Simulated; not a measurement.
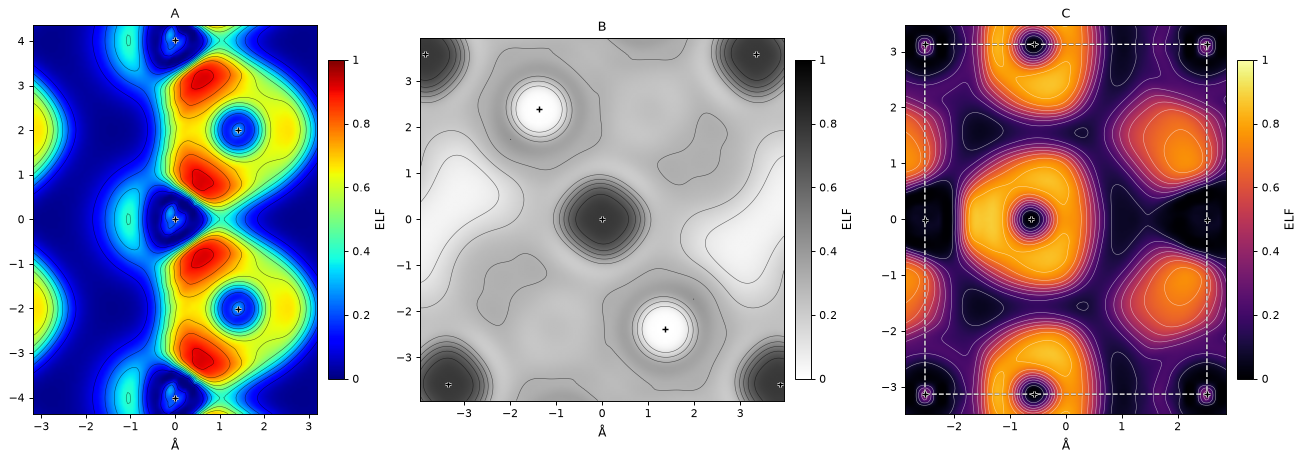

The ELF of 3 systems, each on a plane through atoms (crosses mark nuclei in the plane).

Computed with DFT PBEsol, scalar-relativistic, plane waves, PAW.

System 1: Al3GaN4, the (011̄) plane of the conventional cell. Space group Pm; a generated structure, not necessarily the stable one.

System 2: RhPb, the (111) plane of the conventional cell. Space group P6/mmm; computed without spin polarisation.

```
Rh Pb
1.0
     5.66337    0.00000    0.00000
    -2.83168    4.90462    0.00000
     0.00000    0.00000    4.44040
Rh Pb
3 3
Direct
  0.50000 0.00000 0.00000
  0.50000 0.50000 0.00000
  0.00000 0.50000 0.00000
  0.33333 0.66667 0.50000
  0.66667 0.33333 0.50000
  0.00000 0.00000 0.00000
```

System 3: AlAs, the (110) plane of the conventional cell. Space group F-43m; a generated structure, not necessarily the stable one.

Match each panel to its system.

Panel A is system 3, AlAs: the plane holds Al and As. Al–As (2.46 Å): the ELF peaks at about 0.90 between the atoms; localised, covalent bonding. Panel B is system 2, RhPb: the plane holds Rh and Pb. Rh–Pb (2.76 Å): the ELF is about 0.30 at the midpoint: no shared electron pair shows on this line. Panel C is system 1, Al3GaN4: the plane holds Ga, Al and N. Al–N (1.91 Å): the ELF peaks at about 0.90 in the valence shell of N, 0.7 Å from its nucleus, and is about 0.85 at the midpoint.

Cost: 3 timed runs behind this (PBEsol cell relaxation; inputs of 2 to 8 atoms) needed 6.3 s to 1.9 min of wall time each, on 1 to 2 threads of Arm Neoverse V2 or Intel Xeon at 2.5 GHz (Skylake/Cascade Lake). Launch command of the longest: `dft run input.yaml --threads 2 --pin off --max-ram 5120MiB --backend cpu --events-out ev --progress --plain --runs-dir out`. The hosts were shared, and the program was a development build.
